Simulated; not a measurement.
## ZrO₂: 6 runs along one coordinate

System: ZrO₂ (Pnnm, 6 atoms in the cell).
Method: DFT r2SCAN, scalar-relativistic, plane waves, PAW, no spin polarisation.

The 6 runs differ only in the geometry, by a shift of atoms along one path in a fixed cell. The shift s is measured from run 4: O5 moves along the Cartesian direction (−0.71, 0.71, 0.00), and O3, O4 and O6 with it in fixed proportion. The structure derives from a Materials Project entry.

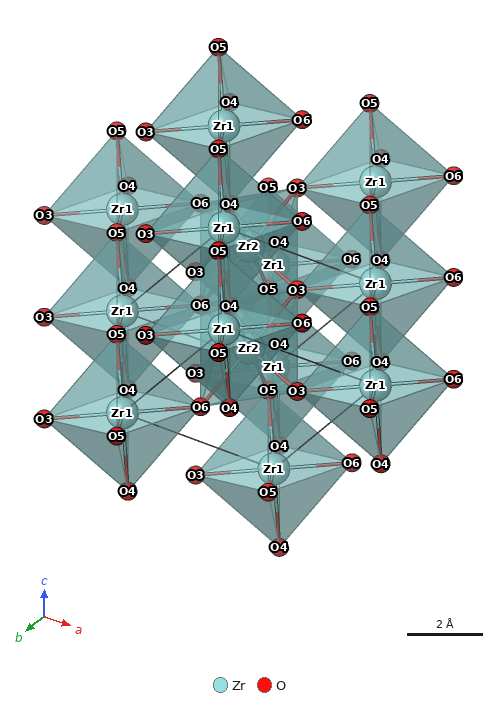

Figure 1. The structure of run 4 (polyhedral view of the cell of the calculation, repeated 1 × 1 × 2, seen at an oblique angle; polyhedra are completed across the faces of the cell; atoms are numbered from 1 in the order of the input). An atom can appear more than once, as a periodic image.

## Input of run 4
```yaml
crystal:
  lattice:
    - [4.8676509969, 0.0, 0.0]
    - [0.0, 4.8676509969, 0.0]
    - [0.0, 0.0, 3.2570304788]
  atoms:
    - { symbol: Zr, position: [0.0, 0.0, 0.0] }
    - { symbol: Zr, position: [0.5, 0.5, 0.5] }
    - { symbol: O, position: [0.6779012899, 0.2894137403, 0.0] }
    - { symbol: O, position: [0.1779012899, 0.2105862597, 0.5] }
    - { symbol: O, position: [0.8220987101, 0.7894137403, 0.5] }
    - { symbol: O, position: [0.3220987101, 0.7105862597, 0.0] }
basis:
  ecutwfc: 500
kpoints:
  mp_grid: { grid: [6, 6, 8] }
hamiltonian:
  xc: r2scan
scf:
  occupations: { method: gaussian, width: 0.05 }
output:
  forces: true
  stress: true
  eigenvalues: true
```

Command:
```bash
dft run input.yaml --threads 2 --pin off --max-ram 5120MiB --backend cpu --events-out ev --progress --plain --runs-dir out
```

Lattice vectors (Å) and fractional positions of run 4:
```
   4.867651    0.000000    0.000000
   0.000000    4.867651    0.000000
   0.000000    0.000000    3.257030
Zr  0.000000  0.000000  0.000000
Zr  0.500000  0.500000  0.500000
O   0.677901  0.289414  0.000000
O   0.177901  0.210586  0.500000
O   0.822099  0.789414  0.500000
O   0.322099  0.710586  0.000000
```

Run 3 differs from it as follows:
```diff
-    - { symbol: O, position: [0.6779012899, 0.2894137403, 0.0] }
-    - { symbol: O, position: [0.1779012899, 0.2105862597, 0.5] }
-    - { symbol: O, position: [0.8220987101, 0.7894137403, 0.5] }
-    - { symbol: O, position: [0.3220987101, 0.7105862597, 0.0] }
+    - { symbol: O, position: [0.6670063, 0.2785187504, 0.0] }
+    - { symbol: O, position: [0.1670063, 0.2214812496, 0.5] }
+    - { symbol: O, position: [0.8329937, 0.7785187504, 0.5] }
+    - { symbol: O, position: [0.3329937, 0.7214812496, 0.0] }
```

## Results, with one run withheld

| run | shift s of O5 (Å) | free energy per atom, from the lowest run given (meV) | pressure (GPa) | gap on the mesh (eV) | force along the path (eV/Å) |
| --- | --- | --- | --- | --- | --- |
| 1 | −0.1500 | 26.43 | −4.04 | 4.06 | 1.573 |
| 2 | −0.1125 | 17.83 | −3.02 | 4.06 | 1.193 |
| 3 | −0.0750 | ? | ? | ? | ? |
| 4 | 0.0000 | 3.37 | −0.77 | 4.06 | 0.430 |
| 5 | 0.0375 | 1.22 | −0.33 | 4.07 | 0.266 |
| 6 | 0.0750 | 0.00 | −0.07 | 4.10 | 0.127 |

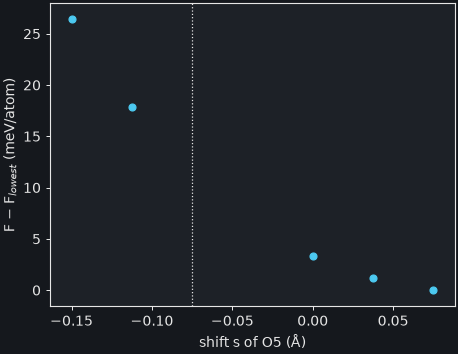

Figure 2. Free energy per atom of the runs given; the dotted line marks run 3.

What should run 3 give?

A cubic polynomial in the coordinate, fitted to the 5 runs given, misses them by at most 0.03 meV per atom. With x = s + 0.0300, it reads F = 5.8495 − 97.469 x + 499.47 x² − 976.59 x³ (meV per atom). At run 3 it gives 11.34 meV per atom, and the run itself gives 11.37. The slope of the fit gives a force −dF/ds of 0.890 eV/Å along the path (summed over the atoms that move), and the printed forces give 0.882 eV/Å. The fit has no minimum inside this range. The gap on the mesh lies between 4.05 eV (run 3) and 4.10 eV (run 6); run 3 has 4.05 eV. These are gaps of this functional on this mesh, which can miss the band edges; they aren't the measured gap.

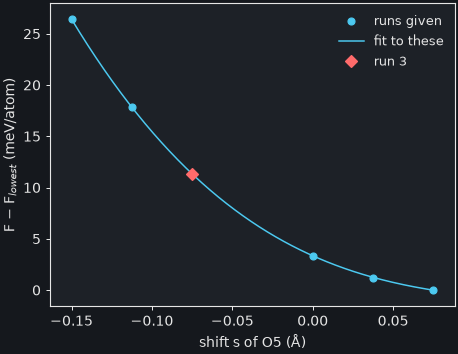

Figure 3. The fit and the withheld run.

## Output, shortened to warnings, some set-up lines, iterations and results (run 3)
```
Basis set: ecut = 500 eV, 1947 PW (Γ), exchange–correlation on 144×144×96 points (64 copies of the dense FFT grid, shifted against one another)
Symmetry: 8 space group operations
k-points: 80 of 288
Initial density: superposition of atomic densities (neutral atoms: chi_scale 0, normalization atom), corrected by the library's trained network
[...]
SCF iter   1: F=—  HF=-10675.961410 eV  |F-HF|=—  |Δ(HF+E_count)|=         —  Δρ=1.48e-2  dr2=2.18e-1  dr2_τ=3.54e-1  ethr=1.77e-3  ⟨swp⟩=5.7  Hψ=9552  notcnv=0
SCF iter   2: F=—  HF=-10676.016257 eV  |F-HF|=—  |Δ(HF+E_count)|=   5.48e-2  Δρ=6.71e-3  dr2=1.63e-2  dr2_τ=8.81e-3  ethr=4.54e-4  ⟨swp⟩=2.0  Hψ=4528  notcnv=0  defer=125
SCF iter   3: F=—  HF=-10676.014472 eV  |F-HF|=—  |Δ(HF+E_count)|=   1.78e-3  Δρ=2.83e-3  dr2=4.07e-3  dr2_τ=4.49e-4  ethr=3.39e-5  ⟨swp⟩=2.5  Hψ=4326  notcnv=0  defer=45
SCF iter   4: F=—  HF=-10676.013975 eV  |F-HF|=—  |Δ(HF+E_count)|=   4.97e-4  Δρ=4.29e-4  dr2=9.01e-5  dr2_τ=1.50e-5  ethr=8.48e-6  ⟨swp⟩=2.0  Hψ=3731  notcnv=0  defer=45
SCF iter   5: F=—  HF=-10676.014014 eV  |F-HF|=—  |Δ(HF+E_count)|=   3.94e-5  Δρ=1.10e-4  dr2=9.39e-6  dr2_τ=6.17e-7  ethr=1.88e-7  ⟨swp⟩=2.1  Hψ=3912  notcnv=0  defer=45
SCF iter   6: F=—  HF=-10676.014014 eV  |F-HF|=—  |Δ(HF+E_count)|=   2.45e-7  Δρ=3.22e-5  dr2=8.45e-7  dr2_τ=4.56e-8  ethr=1.96e-8  ⟨swp⟩=2.0  Hψ=3578  notcnv=0  defer=45
SCF iter   7: F=-10676.014014 eV  HF=-10676.014014 eV  |F-HF|=1.16e-8  |Δ(HF+E_count)|=   8.91e-8  Δρ=5.62e-6  dr2=2.58e-8  dr2_τ=8.52e-10  ethr=2.08e-10  ⟨swp⟩=8.0  Hψ=9828  …
SCF 1 converged in 7 iterations: F = -10676.014014 eV  dr2 = 2.58e-8
SCF converged after 7 iterations
Free energy (F): -10676.014014 eV
Harris-Foulkes:  -10676.014014 eV  (|F-HF|=1.16e-8)
Internal energy: -10676.014014 eV  (E = F + TS)
E sigma→0 (E₀):  -10676.014014 eV
Fermi energy:    10.612599 eV
--- Per-component energies (eV) ---
  E_band       = -292.220328
  E_kinetic    = 1373.302213
  E_local      = -2748.502329  (includes V_loc(G=0)·N_el)
  E_nonlocal   = 338.361400
  E_hartree    = 923.787251
  E_xc         = -608.972822
  E_vxc        = -850.374925  (∫ρ·V_xc dr)
  E_paw        = -6578.634323  (= ΣΔE_a)
  E_vpaw       = -304.934854  (= ΣTr[D̂ρ^β])
  E_aug_tail   = 0.004128  (compensation charges beyond the density's cutoff)
  E_vtau       = 52.344446  (kinetic-family band-sum trace: ∫τ·v_τ [+ j·A + Jᵃ·Aᵃ] dr)
  E_ewald      = -3374.902285
  E_core_change = -0.457247  (= ΣΔE_core)
  E_smearing   = -0.000000  (= −TS)
  E_closure    = -0.000000  (closes the sum)
  Σ components = -10676.014014   (vs F -10676.014014, Δ=0.00e0)
--- Forces (eV/Å), atoms counted from 1 ---
  atom   1  Zr     0.00000000    -0.00000000     0.00000000
  atom   2  Zr     0.00000000     0.00000000     0.00000000
  atom   3  O      0.07829918     0.23370864     0.00000000
  atom   4  O      0.07829918    -0.23370864     0.00000000
  atom   5  O     -0.07829918     0.23370864     0.00000000
  atom   6  O     -0.07829918    -0.23370864     0.00000000
  max |Σ_I F_I| component: 2.78e-17 eV/Å
--- Stress (GPa, compression-positive) ---
       -1.379687       0.000000       0.000000
        0.000000      -3.126890       0.000000
        0.000000       0.000000      -1.854888
  P = ⅓ Tr σ = -2.1205 GPa (-21.205 kbar)
```

Timing: 5 timed runs behind this (r2SCAN single point; inputs of 6 atoms) took 8.3 to 8.5 s of wall time each (median 8.4 s), on 2 threads of AMD EPYC 7R32 (Zen 2). The hosts were shared, and the program was a development build.
